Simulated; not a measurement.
# Geometry relaxation of TiPbO3

System: TiPbO3 (Pm-3m, 5 atoms in the cell).
Method: DFT PBE+U, scalar-relativistic, plane waves, PAW, Ueff = 4 eV on Ti d, no spin polarisation.

The structure derives from an entry of the Crystallography Open Database.

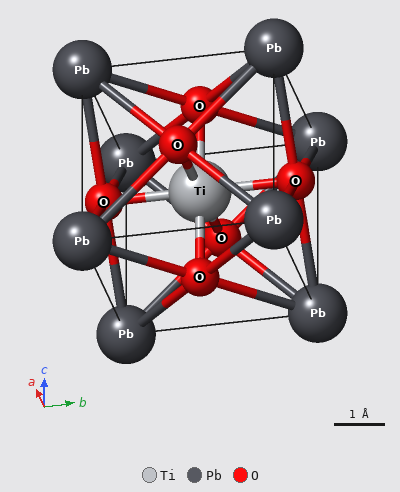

Figure 1. The starting structure (ball-and-stick view of the cell of the calculation, seen at an oblique angle).

## Results in brief

```csv
quantity,value
outcome,converged
space group (tolerance 0.01 Å),Pm-3m (221)
electrons treated,44
free energy,−16108.9652 eV
Fermi energy,11.587 eV
gap on the k-point mesh,2.16 eV
pressure,0.01 GPa
final volume,62.87 Å³
largest force (length of the vector) at the end,under 0.001 eV/Å
final cell,"a = 3.976 Å, b = 3.976 Å, c = 3.976 Å, α = 90.00°, β = 90.00°, γ = 90.00°"
hardware,"1 thread of Intel Xeon @ 2.50GHz (Skylake/Cascade Lake), 32 GiB of memory available, shared host"
wall time,27 s
peak memory,0.49 GiB
```

Spin–orbit coupling is left out, which matters for Pb.

## The input
```yaml
crystal:
  lattice:
    - [3.9674, 0.0, 0.0]
    - [0.0, 3.9674, 0.0]
    - [0.0, 0.0, 3.9674]
  atoms:
    - { symbol: Ti, position: [0.5, 0.5, 0.5] }
    - { symbol: Pb, position: [0.0, 0.0, 0.0] }
    - { symbol: O, position: [0.0, 0.5, 0.5] }
    - { symbol: O, position: [0.5, 0.0, 0.5] }
    - { symbol: O, position: [0.5, 0.5, 0.0] }
basis:
  ecutwfc: 420
kpoints:
  mp_grid: { grid: [8, 8, 8] }
hamiltonian:
  xc: pbe
  hubbard: { sites: [{ species: Ti, l: d, u_eff: 4.0 }] }
scf:
  occupations: { method: gaussian, width: 0.02 }
output:
  forces: true
  stress: true
  eigenvalues: true
  write_density: true
  write_potential: true
  elf: true
  volumetric_format: npy
relax:
  adjacent_minimum: "off"
  f_tol: 0.005
  max_steps: 80
  cell: { stress_tol: 0.05 }
```

Command:
```bash
dft run input.yaml --threads 1 --pin off --max-ram 2560MiB --backend cpu --events-out ev --progress --plain --runs-dir out
```

## What the program printed
```
Ti: projections on atomic orbitals take those of the free atom [Ne] 3s2 3p6 3d2 4s2, of charge +0.00 (hamiltonian.pseudopotentials.projection_atoms); the dataset's partial waves leave at most 4.1e-7 of an orbital's norm unspanned inside its sphere
Pb: projections on atomic orbitals take those of the free atom [Xe 4f14] 5d10 6s2 6p2, of charge +0.00 (hamiltonian.pseudopotentials.projection_atoms); the dataset's partial waves leave at most 2.1e-5 of an orbital's norm unspanned inside its sphere
O: projections on atomic orbitals take those of the free atom [He] 2s2 2p4, of charge +0.00 (hamiltonian.pseudopotentials.projection_atoms); the dataset's partial waves leave at most 1.9e-8 of an orbital's norm unspanned inside its sphere
Engine: dft, x86_64-unknown-linux-gnu
Pseudopotentials: kind: paw
Pseudopotential: Ti, paw, valence charge 12, recommended cutoff 420 eV (normal), Ti.paw
Pseudopotential: Pb, paw, valence charge 14, recommended cutoff 420 eV (normal), Pb.paw
Pseudopotential: O, paw, valence charge 6, recommended cutoff 420 eV (normal), O.paw
Functional definition: PBE
  parameter kappa = 0.804
  parameter beta = 0.06672455060314922
  exchange = pbe_x(kappa = kappa, mu = beta*pi^2/3)
  correlation = pbe_c(beta = beta)
Crystal: 5 atoms, lattice volume = 62.448 Å³
Basis set: ecut = 420 eV, 1213 PW (Γ), exchange–correlation on 54×54×54 points (8 copies of the dense FFT grid, shifted against one another)
Bands: 27, of which v1, the nominal top of the filled ones, is band 22 counted from 1 (21 counted from 0)
Symmetry: 48 space group operations
Space group: Pm-3m (ITA 221), of the structure as read, at distance tolerance 4.0e-5 Å
k-points: 35 of 512
Non-local potential: Ti, projectors of the file, l = 0: 3, l = 1: 2, l = 2: 3, l = 3: 1
Non-local potential: Pb, projectors of the file, l = 0: 2, l = 1: 2, l = 2: 2, l = 3: 2
Non-local potential: O, projectors of the file, l = 0: 2, l = 1: 2, l = 2: 1
PAW form: soft (Blöchl's): semilocal exchange-correlation on the pseudo side does not see the compensation charge
PAW one-centre angular grid: Ti, 590 points (default); XC on 64 Gauss nodes
PAW one-centre angular grid: Pb, 590 points (default); XC on 64 Gauss nodes
PAW one-centre angular grid: O, 110 points (default); XC on 64 Gauss nodes
Initial density: superposition of atomic densities (chi_scale 0.1, normalization cell, long waves of neutral atoms under a Hubbard term (reshape's long-wave potential 0.00 eV rms, cloud 2.26 Å wide))
Initial wavefunctions: pseudopotential atomic-orbital guess
Functional: x = pbe(κ = 0.804, μ = 0.2195149727645171), c = pbe(β = 0.06672455060314922)
SCF iter   1: F=—  HF=-16109.689402 eV  |F-HF|=—  |Δ(HF+E_count)|=         —  Δρ=6.99e-2  dr2=3.71e0  ethr=3.10e-3  ⟨swp⟩=6.6  Hψ=4049  notcnv=0
preconditioner: auto → Resta (q_TF=auto, 2.574 Å⁻¹)  ε∞=6.1  [insulator: Δε(μ)=1.988 eV  Ē_g=12.460 eV  σ=0.020 eV  W_gap=1.00  n_scr=18 (ndim 8)  ℏωp=28.2 eV  f_vac=0.000  D(μ)=0.00/eV (n_scr^D=0)  ε∞_Penn≈6.1]
SCF iter   2: F=—  HF=-16109.117274 eV  |F-HF|=—  |Δ(HF+E_count)|=   5.72e-1  Δρ=4.26e-2  dr2=1.04e0  ethr=3.10e-3  ⟨swp⟩=2.3  Hψ=2007  notcnv=0  defer=35
SCF iter   3: F=—  HF=-16109.005197 eV  |F-HF|=—  |Δ(HF+E_count)|=   1.12e-1  Δρ=2.12e-2  dr2=3.34e-1  ethr=2.36e-3  ⟨swp⟩=2.2  Hψ=1368  notcnv=0  defer=35
SCF iter   4: F=—  HF=-16108.962552 eV  |F-HF|=—  |Δ(HF+E_count)|=   4.26e-2  Δρ=4.88e-3  dr2=1.92e-2  ethr=7.59e-4  ⟨swp⟩=2.7  Hψ=1409  notcnv=0  defer=35
SCF iter   5: F=—  HF=-16108.962870 eV  |F-HF|=—  |Δ(HF+E_count)|=   3.18e-4  Δρ=1.28e-3  dr2=7.07e-4  ethr=4.35e-5  ⟨swp⟩=2.9  Hψ=1788  notcnv=0  defer=35
SCF iter   6: F=—  HF=-16108.963488 eV  |F-HF|=—  |Δ(HF+E_count)|=   6.19e-4  Δρ=2.38e-4  dr2=3.41e-5  ethr=1.61e-6  ⟨swp⟩=2.2  Hψ=1481  notcnv=0  defer=35
SCF iter   7: F=—  HF=-16108.963520 eV  |F-HF|=—  |Δ(HF+E_count)|=   3.12e-5  Δρ=7.65e-5  dr2=3.81e-6  ethr=7.75e-8  ⟨swp⟩=2.1  Hψ=1266  notcnv=0  defer=35
SCF iter   8: F=-16108.963522 eV  HF=-16108.963522 eV  |F-HF|=6.19e-9  |Δ(HF+E_count)|=   2.15e-6  Δρ=1.29e-5  dr2=7.38e-8  ethr=2.27e-10  ⟨swp⟩=12.9  Hψ=7360  notcnv=0
SCF 1 converged in 8 iterations: F = -16108.963522 eV  dr2 = 7.38e-8
  greatest PAW one-centre occupation: 0.999 electrons in one spin orbital (limit 2), on the Ti atom at site 0 (counted from 0), in its partial waves of l = 0
relax step   1: F+E_penalty+E_count = -16108.96352172 eV  Δ(F+E_penalty+E_count) = +0.000e0 eV  max|allowed force component| = 2.041e-28 eV/Å  Δτ_max = 0.0000 Å  P = +1.182 GPa  Ω = 62.448 Å³  (8 SCF iters, dr2 threshold 1.00e-7 eV, accepted)
Crystal: 5 atoms, lattice volume = 62.870 Å³
Basis set: ecut = 420 eV, 1237 PW (Γ), exchange–correlation on 54×54×54 points (8 copies of the dense FFT grid, shifted against one another)
Initial density: handed on by an earlier stage of this run
Initial wavefunctions: those handed on with the density
iter 1 solved again at ethr=1.33e-6 eV; its pass at ethr=3.10e-3 eV (dr2=5.85e-4 eV) is discarded
SCF iter   1: F=—  HF=-16108.963624 eV  |F-HF|=—  |Δ(HF+E_count)|=         —  Δρ=9.93e-4  dr2=5.33e-4  ethr=1.33e-6  ⟨swp⟩=2.6  Hψ=5791  notcnv=0
preconditioner: auto → Resta (q_TF=auto, 2.571 Å⁻¹)  ε∞=6.0  [insulator: Δε(μ)=2.161 eV  Ē_g=12.508 eV  σ=0.020 eV  W_gap=1.00  n_scr=18 (ndim 8)  ℏωp=28.1 eV  f_vac=0.000  D(μ)=0.00/eV (n_scr^D=0)  ε∞_Penn≈6.0]
SCF iter   2: F=—  HF=-16108.963519 eV  |F-HF|=—  |Δ(HF+E_count)|=   1.05e-4  Δρ=4.17e-4  dr2=1.22e-4  ethr=1.21e-6  ⟨swp⟩=2.0  Hψ=1580  notcnv=0
SCF iter   3: F=—  HF=-16108.963502 eV  |F-HF|=—  |Δ(HF+E_count)|=   1.69e-5  Δρ=1.87e-4  dr2=2.25e-5  ethr=2.78e-7  ⟨swp⟩=1.9  Hψ=1064  notcnv=0
SCF iter   4: F=—  HF=-16108.963501 eV  |F-HF|=—  |Δ(HF+E_count)|=   1.13e-6  Δρ=8.56e-5  dr2=5.78e-6  ethr=5.12e-8  ⟨swp⟩=1.6  Hψ=1272  notcnv=0
SCF iter   5: F=-16108.963501 eV  HF=-16108.963501 eV  |F-HF|=2.11e-9  |Δ(HF+E_count)|=   1.79e-7  Δρ=2.22e-5  dr2=3.56e-7  ethr=1.14e-9  ⟨swp⟩=8.2  Hψ=6683  notcnv=0
SCF 2 converged in 5 iterations: F = -16108.963501 eV  dr2 = 3.56e-7
relax step   2: F+E_penalty+E_count = -16108.96350102 eV  Δ(F+E_penalty+E_count) = +2.070e-5 eV  max|allowed force component| = 2.566e-29 eV/Å  Δτ_max = 0.0000 Å  P = -0.034 GPa  Ω = 62.870 Å³  energy of the carried Pulay correction = -1.522e-3 eV  (5 SCF iters, dr2 threshold 5.00e-7 eV, accepted)
Initial wavefunctions: pseudopotential atomic-orbital guess (no wavefunctions were taken with the density)
iter 1 solved again at ethr=1.31e-8 eV; its pass at ethr=3.10e-3 eV (dr2=5.76e-6 eV) is discarded
SCF iter   1: F=—  HF=-16108.965219 eV  |F-HF|=—  |Δ(HF+E_count)|=         —  Δρ=7.86e-5  dr2=5.50e-7  ethr=1.31e-8  ⟨swp⟩=3.6  Hψ=7134  notcnv=0
preconditioner: auto → Resta (q_TF=auto, 2.571 Å⁻¹)  ε∞=6.0  [insulator: Δε(μ)=2.161 eV  Ē_g=12.505 eV  σ=0.020 eV  W_gap=1.00  n_scr=18 (ndim 8)  ℏωp=28.1 eV  f_vac=0.000  D(μ)=0.00/eV (n_scr^D=0)  ε∞_Penn≈6.0]
SCF iter   2: F=—  HF=-16108.965228 eV  |F-HF|=—  |Δ(HF+E_count)|=   9.04e-6  Δρ=4.06e-5  dr2=2.26e-7  ethr=1.25e-9  ⟨swp⟩=2.6  Hψ=1577  notcnv=0
SCF iter   3: F=—  HF=-16108.965231 eV  |F-HF|=—  |Δ(HF+E_count)|=   3.48e-6  Δρ=1.22e-5  dr2=8.06e-8  ethr=5.13e-10  ⟨swp⟩=2.0  Hψ=1382  notcnv=0
SCF iter   4: F=—  HF=-16108.965231 eV  |F-HF|=—  |Δ(HF+E_count)|=   9.63e-9  Δρ=3.55e-6  dr2=7.48e-9  ethr=1.83e-10  ⟨swp⟩=2.1  Hψ=1275  notcnv=0
SCF iter   5: F=—  HF=-16108.965231 eV  |F-HF|=—  |Δ(HF+E_count)|=   7.03e-9  Δρ=1.39e-6  dr2=9.08e-10  ethr=1.70e-11  ⟨swp⟩=2.1  Hψ=1336  notcnv=0
SCF iter   6: F=-16108.965231 eV  HF=-16108.965231 eV  |F-HF|=2.55e-11  |Δ(HF+E_count)|=   3.06e-9  Δρ=2.04e-7  dr2=2.15e-11  ethr=1.00e-12  ⟨swp⟩=5.1  Hψ=4907  notcnv=0
SCF 3 converged in 6 iterations: F = -16108.965231 eV  dr2 = 2.15e-11
relax step   3: F+E_penalty+E_count = -16108.96523148 eV  Δ(F+E_penalty+E_count) = -1.730e-3 eV  max|allowed force component| = 4.018e-29 eV/Å  Δτ_max = 0.0000 Å  P = +0.010 GPa  Ω = 62.870 Å³  stress off target by 9.96e-3 GPa  SCF on the basis re-selected at this cell (its energy is not comparable with the rows above)  (6 SCF iters)
```

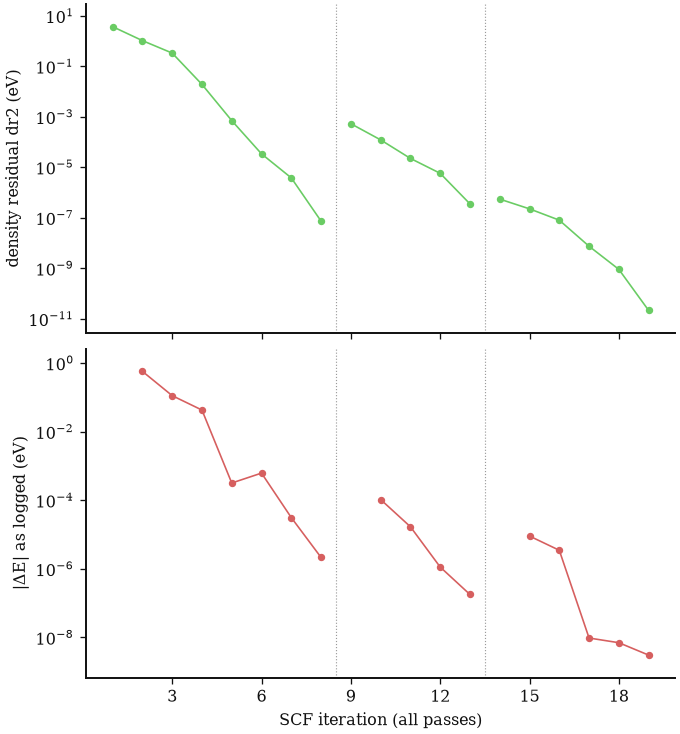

Figure 2. Convergence of the self-consistent field: density residual dr2 and size of the energy change against the SCF iteration. The dotted lines part the SCF passes of the relaxation: geometry steps, rejected trials and re-solves on a re-selected basis. The passes take 8, 5 and 6 iterations.

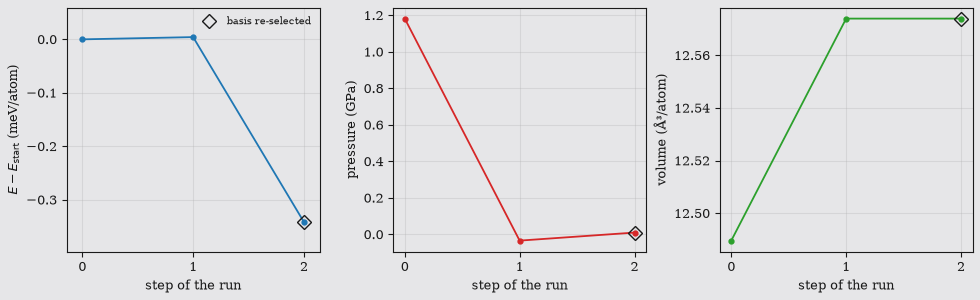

Figure 3. Progress of the relaxation, step by step (the first geometry is step 0 here and step 1 in the log). After 1 geometry step the energy has risen by next to nothing (0.0 meV per atom). All forces vanish by symmetry, so only the cell relaxes. The pressure goes from 1.18 to 0.01 GPa. No atom moves by more than 0.005 Å relative to the cell. The volume changes by +0.7 %, with a = b = c 3.967 → 3.976 Å (+0.2 %). Among the contacts that change: Pb2–O3 2.805 → 2.812 Å, Ti1–O3 1.984 → 1.988 Å. The space group stays Pm-3m (No. 221). A last SCF at the same geometry on a re-selected plane-wave basis shifts the energy by −0.3 meV per atom. (Atoms are counted from 1 in the order of the input.)

```
basis re-selected at this cell: Δ(F+E_penalty+E_count) = -1.730e-3 eV, ΔP = +0.044 GPa vs the last step (what re-selecting the basis moved, of the pressure what is left beyond the Pulay correction that the steps carried, after the strain that the cell walked since its last selection, with what the two solves' SCF thresholds leave and, on support functions, any second-order correction that the steps lacked; it is no measure of the basis error at this ecutwfc). This SCF's stress stands 9.96e-3 GPa from its target on what of the cell is left free (relax.cell.stress_tol is 5.00e-2 GPa) and its largest allowed force component is 4.02e-29 eV/Å (relax.f_tol is 5.00e-3 eV/Å): within both
SCF converged after 6 iterations
Free energy (F): -16108.965231 eV
Harris-Foulkes:  -16108.965231 eV  (|F-HF|=2.55e-11)
Internal energy: -16108.965231 eV  (E = F + TS)
E sigma→0 (E₀):  -16108.965231 eV
Fermi energy:    11.586594 eV
--- Per-component energies (eV) ---
  E_band       = -173.878645
  E_kinetic    = 1081.862360
  E_local      = -2593.481144  (includes V_loc(G=0)·N_el)
  E_nonlocal   = 494.790868
  E_hartree    = 990.034423
  E_xc         = -542.539181
  E_vxc        = -540.393599  (∫ρ·V_xc dr)
  E_hubbard    = 3.254564  (on-site DFT+U / exact-exchange correction)
  E_vhub       = 2.281121  (the Hubbard potential's part of the band-sum identity)
  E_paw        = -11918.969807  (= ΣΔE_a)
  E_vpaw       = -599.014620  (= ΣTr[D̂ρ^β])
  E_aug_tail   = 0.007547  (compensation charges beyond the density's cutoff)
  E_ewald      = -3623.924861
  E_smearing   = -0.000000  (= −TS)
  E_closure    = -0.000000  (closes the sum)
  Σ components = -16108.965231   (vs F -16108.965231, Δ=0.00e0)
--- Forces (eV/Å), atoms counted from 1 ---
  atom   1  Ti     0.00000000    -0.00000000    -0.00000000
  atom   2  Pb    -0.00000000    -0.00000000    -0.00000000
  atom   3  O      0.00000000     0.00000000     0.00000000
  atom   4  O      0.00000000    -0.00000000     0.00000000
  atom   5  O     -0.00000000    -0.00000000     0.00000000
  max |Σ_I F_I| component: 9.36e-29 eV/Å
--- Stress (GPa, compression-positive) ---
        0.009964      -0.000000      -0.000000
       -0.000000       0.009964      -0.000000
       -0.000000      -0.000000       0.009964
  P = ⅓ Tr σ = 0.0100 GPa (0.100 kbar)
--- Band table (eV; the first three rows and the last of 35) ---
  k-point 0: bands = ["-47.5021", "-23.6711", "-23.6711", "-23.6711", "-7.3449", "-6.1980", "-6.1980", "-5.0828", "-5.0828", "-5.0828", "-4.9323", "-4.9323", "4.5594", "6.6738", "6.6738", "6.6738", "9.1205", "9.1205", "9.1205", "9.5074", "9.5074", "9.5074", "12.6670", "12.6670", "12.6670", "13.9654", "13.9654"]
  k-point 1: bands = ["-47.5020", "-23.6779", "-23.6708", "-23.6708", "-7.2760", "-6.1820", "-6.1723", "-5.0888", "-5.0888", "-5.0825", "-4.9620", "-4.9304", "4.2795", "6.7452", "6.7452", "6.8552", "8.9950", "8.9950", "9.0841", "9.2601", "9.4616", "9.4616", "12.6678", "12.8997", "12.8997", "13.9673", "14.4098"]
  k-point 2: bands = ["-47.5016", "-23.6944", "-23.6702", "-23.6702", "-7.0985", "-6.1502", "-6.1043", "-5.1031", "-5.1031", "-5.0817", "-5.0396", "-4.9276", "3.7998", "6.7323", "6.9492", "6.9492", "8.6022", "8.6022", "9.0000", "9.3233", "9.4759", "9.4759", "12.6696", "13.4052", "13.4052", "13.9719", "15.1217"]
  k-point 34: bands = ["-47.4997", "-23.7133", "-23.7133", "-23.7133", "-6.1949", "-6.1949", "-6.1949", "-5.0407", "-5.0407", "-4.6997", "-4.6997", "-4.6997", "4.8054", "5.4403", "5.4403", "5.4403", "5.5223", "6.2290", "6.2290", "10.2172", "10.2172", "10.2172", "14.2865", "14.2865", "14.2865", "17.1509", "17.1509"]
Occupation matrices written to [file]
--- Relaxed structure (2 steps of the walk, 2 accepted, 1 SCFs on fresh bases) ---
  F+E_penalty+E_count = -16108.96523148 eV   max|allowed force component| = 4.018e-29 eV/Å   (the final SCF, on the basis selected at the relaxed cell)
  cell:  # Å, volume = 62.8697 Å³
    - [3.9763117303752455, -3.209883240645393e-35, -1.1234591342258874e-34]
    - [-3.209883240645393e-35, 3.9763117303752455, 1.6049416203226965e-35]
    - [-1.1234591342258874e-34, 1.6049416203226965e-35, 3.9763117303752455]
  atoms:
    - { symbol: Ti, position: [0.5000000000000001, 0.5000000000000001, 0.5000000000000001] }
    - { symbol: Pb, position: [7.281582186270238e-36, -1.4563164372540476e-35, 2.0226617184083992e-36] }
    - { symbol: O, position: [-8.899711560996958e-36, 0.5000000000000001, 0.5000000000000001] }
    - { symbol: O, position: [0.5000000000000001, 1.618129374726719e-36, 0.5000000000000001] }
    - { symbol: O, position: [0.5000000000000001, 0.5000000000000001, -2.0226617184084052e-36] }
```

## Trajectory as extended XYZ (Å, eV, eV/Å), 3 frames, from step=1 to step=3
```
5
Lattice="3.9674 0.0000 0.0000 0.0000 3.9674 0.0000 0.0000 0.0000 3.9674" Properties=species:S:1:pos:R:3:forces:R:3 step=1 energy=-16108.96352 pressure_GPa=1.18
Ti    1.9837    1.9837    1.9837    0.0000   0.0000   0.0000
Pb    0.0000    0.0000    0.0000    0.0000   0.0000   0.0000
O     0.0000    1.9837    1.9837    0.0000   0.0000   0.0000
O     1.9837    0.0000    1.9837    0.0000   0.0000   0.0000
O     1.9837    1.9837    0.0000    0.0000   0.0000   0.0000
5
Lattice="3.9763 0.0000 0.0000 0.0000 3.9763 0.0000 0.0000 0.0000 3.9763" Properties=species:S:1:pos:R:3:forces:R:3 step=2 energy=-16108.96350 pressure_GPa=-0.03
Ti    1.9882    1.9882    1.9882    0.0000   0.0000   0.0000
Pb    0.0000    0.0000    0.0000    0.0000   0.0000   0.0000
O     0.0000    1.9882    1.9882    0.0000   0.0000   0.0000
O     1.9882    0.0000    1.9882    0.0000   0.0000   0.0000
O     1.9882    1.9882    0.0000    0.0000   0.0000   0.0000
5
Lattice="3.9763 0.0000 0.0000 0.0000 3.9763 0.0000 0.0000 0.0000 3.9763" Properties=species:S:1:pos:R:3:forces:R:3 step=3 energy=-16108.96523 pressure_GPa=0.01
Ti    1.9882    1.9882    1.9882    0.0000   0.0000   0.0000
Pb    0.0000    0.0000    0.0000    0.0000   0.0000   0.0000
O     0.0000    1.9882    1.9882    0.0000   0.0000   0.0000
O     1.9882    0.0000    1.9882    0.0000   0.0000   0.0000
O     1.9882    1.9882    0.0000    0.0000   0.0000   0.0000
```

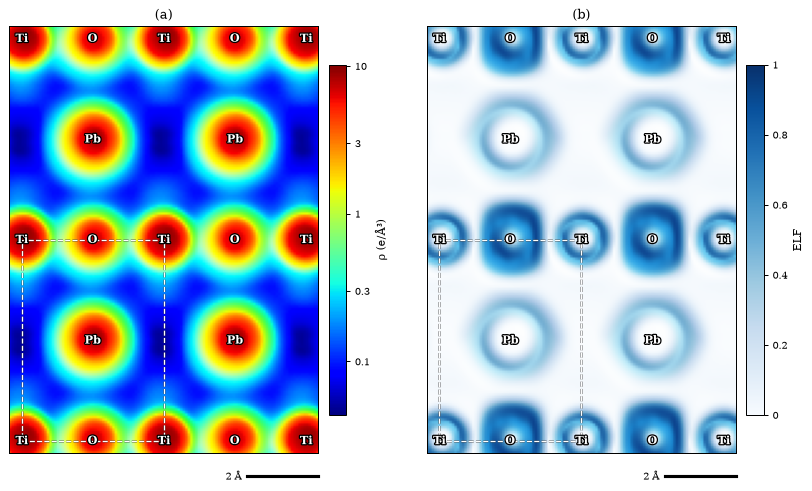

Figure 4. (a) valence charge density (pseudo); (b) ELF on the (011) plane of the conventional cell. Atoms in the plane: Ti, Pb and O. Ti–O (1.99 Å): ρ is about 0.65 e/Å³ halfway; the ELF is about 0.20 at the midpoint. Away from the nuclei the density in this plane falls to 0.04 e/Å³ at its lowest. The strong features right at Ti lie inside the PAW spheres (semicore, d or f shells) and say nothing about bonding. In a PAW calculation such maps are meaningful between the atoms, not at the nuclei.
